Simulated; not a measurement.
Take the following structure.

```cif
data_structure
_symmetry_space_group_name_H-M 'P 1'
_symmetry_Int_Tables_number 1
_cell_length_a 3.6151
_cell_length_b 3.6151
_cell_length_c 3.6151
_cell_angle_alpha 90.572
_cell_angle_beta 90.572
_cell_angle_gamma 90.572
_cell_volume 47.24
loop_
_atom_site_label
_atom_site_type_symbol
_atom_site_fract_x
_atom_site_fract_y
_atom_site_fract_z
_atom_site_occupancy
Cu1 Cu 0.00000 0.00000 0.00000 1
Cu2 Cu 0.50000 0.50000 0.00000 1
Cu3 Cu 0.50000 0.00000 0.50000 1
Cu4 Cu 0.00000 0.50000 0.50000 1
```

**Give a crystallographic description of this input.**

The element is copper. Strictly the space group is R-3m (No. 166, within 0.01 Å). It is a distorted form of a face-centred cubic structure, space group Fm-3m (No. 225) within 0.25 Å: face-centred cubic (Cu type). The cell holds four atoms. Each Cu has twelve Cu in a cuboctahedral arrangement at 2.54 to 2.57 Å. The bonds build a three-dimensional framework.

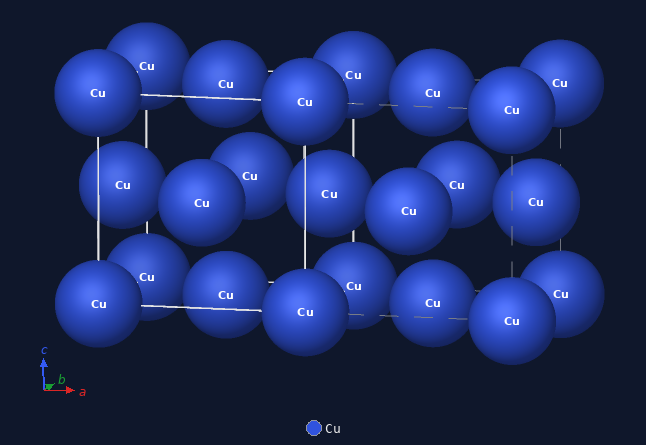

A spheres-only rendering, viewed slightly off an axis. The solid box is one drawn cell (a repeat of the simulation cell), and 2×1×1 cells are shown. Colours: copper blue.

Its origin is a structure as deposited in the Crystallography Open Database. The cell was then strained or its atoms displaced on purpose. It was the input of a calculation with the program.

At this level of theory the cell isn't at rest (stretched, at -7 GPa), so its distances can differ from those at equilibrium, the more so the softer the solid.

The run behind this took 17 s on one thread of Arm Neoverse V2, with a peak memory of 0.53 GiB. The command was `dft run input.yaml --threads 1 --pin off --max-ram 3072MiB --backend cpu --events-out ev --progress --plain --runs-dir out`. The host was shared with other jobs. The program was a development build.
